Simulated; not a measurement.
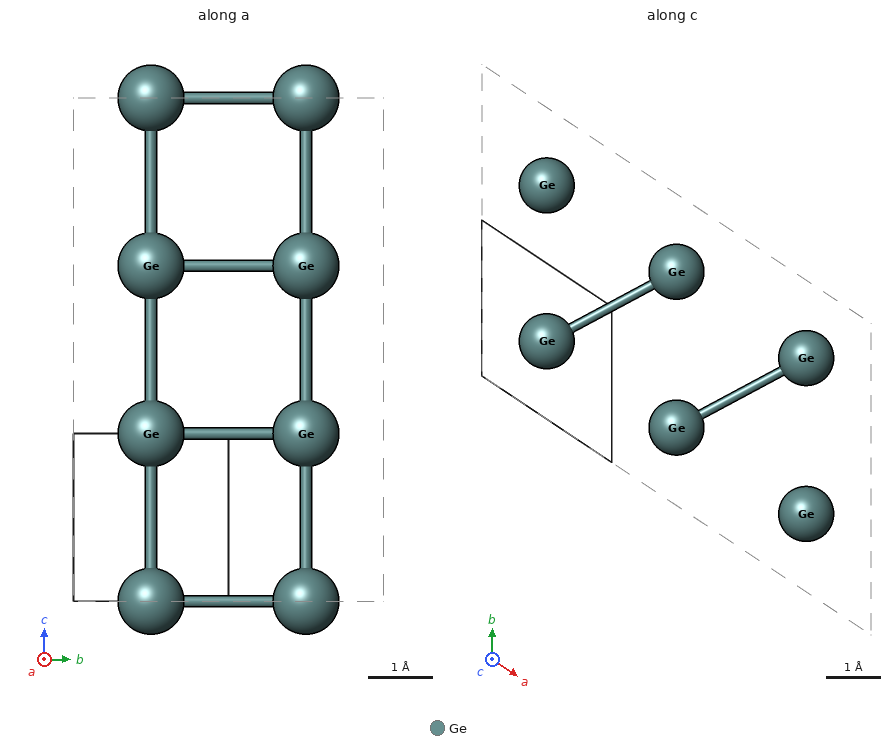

Ball-and-stick drawing of the structure, looking along the a axis and along the c axis. The solid frame is a single simulation cell within a 3×2×3 block.

Input used:
```yaml
crystal:
  lattice:
    - [1.3867709386, -2.5887460365, 0.0]
    - [1.3867709386, 2.5887460365, 0.0]
    - [0.0, 0.0, 2.6462165275]
  atoms:
    - { symbol: Ge, position: [0.5, 0.5, 0.0] }
basis:
  ecutwfc: 500
kpoints:
  mp_grid: { grid: [24, 24, 22] }
hamiltonian:
  xc: r2scan
scf:
  occupations: { method: gaussian, width: 0.15 }
output:
  forces: true
  stress: true
  eigenvalues: true
```
Run as:
```sh
dft run input.yaml --threads 1 --pin off --max-ram 2560MiB --backend cpu --events-out ev --progress --plain --runs-dir out
```

The numbers come from an electronic-structure code, DFT r2SCAN, scalar-relativistic, plane waves, PAW, using E_cut = 500 eV, 24×24×22 k-points, Gaussian smearing of 0.15 eV, no spin polarisation.

Question: Classify it as metallic or gapped, with the value.

Answer: No gap: in this calculation bands cross the Fermi level.

Question: How far is the cell from zero pressure?

Answer: The computed pressure is -1.0 GPa (stretched: it would shrink). The stress isn't hydrostatic: its largest component is 2.8 GPa in size.

Starting structure: a structure listed in the Materials Project. The cell was then strained or its atoms displaced on purpose. It went into a calculation with the program.

Cost: the r2SCAN single point behind this took 32 s on one thread of Intel Xeon at 2.7 GHz, with a peak memory of 0.82 GiB. The host was shared with other jobs. The program was a development build.
